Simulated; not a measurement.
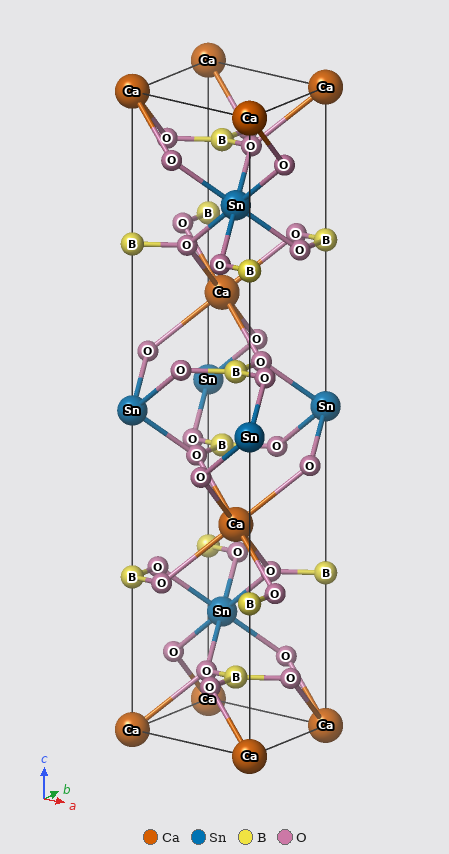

The image is a ball-and-stick drawing of a crystal, viewed slightly off an axis. One conventional unit cell is framed, with atoms on its boundary repeated. Cell: a = 4.91 Å, b = 4.91 Å, c = 16.35 Å, α = 90.00°, β = 90.00°, γ = 120.00°.

The cell started as a structure as deposited in the Crystallography Open Database, scaled to 103.2 % of the listed volume. Relaxation method: DFT, PAW plane waves, PBE.

**What is this?**

The stoichiometry is CaSnB2O6. The lattice is rhombohedral (trigonal R) and the space group R-3 (No. 148). Cell content 3 Ca, 3 Sn, 6 B, 18 O; Z = 3. The Ca atoms are each bonded to six O in a distorted octahedral arrangement at about 2.4 Å. The coordination shell of Sn holds six O in an octahedral arrangement at about 2.1 Å. B is surrounded by three O in a trigonal planar arrangement at about 1.4 Å. O is coordinated by one Sn, one B and one Ca in a distorted trigonal planar arrangement (about 2.1 Å to Sn, 1.4 Å to B, 2.4 Å to Ca). With all bonds counted the structure is a three-dimensional framework. Leaving out the bonds to Ca, what remains is SnB2O6 layers parallel to (001).

Results below were computed with an electronic-structure code, DFT, PAW plane waves, PBE; the settings were 420 eV cutoff, k-points about 0.33 Å⁻¹ apart, Fermi-Dirac smearing of 0.1 eV, no spin polarisation.

**How large a gap does the method give, if there is one?**

An insulator at this level, with a gap of 3.74 eV on the k-mesh.

**What net charge does each kind of atom have (Bader)?**

Ca +1.64 e; Sn +2.51 e; B +2.34 e; O -1.47 e.

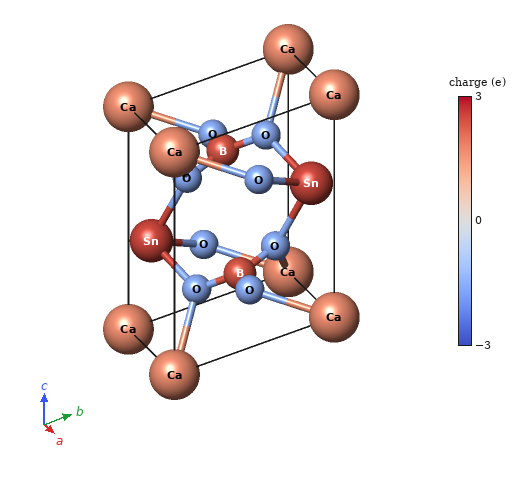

The atoms coloured by those charges. The run's cell of 10 atoms is drawn, so axes and origin can differ from the first picture.

**Is this the optimised geometry for these settings?**

Yes. All forces vanish to within 0.01 eV/Å. The pressure is 0.0 GPa, close to zero.

Time and hardware: the run behind this (10 atoms in its input) took 88 s of wall time on 2 threads (processor not recorded). Command: `dft run input.yaml --threads 2 --pin off --max-ram 3584MiB --backend cpu --events-out ev --progress --plain --runs-dir out`. The program was a development build.
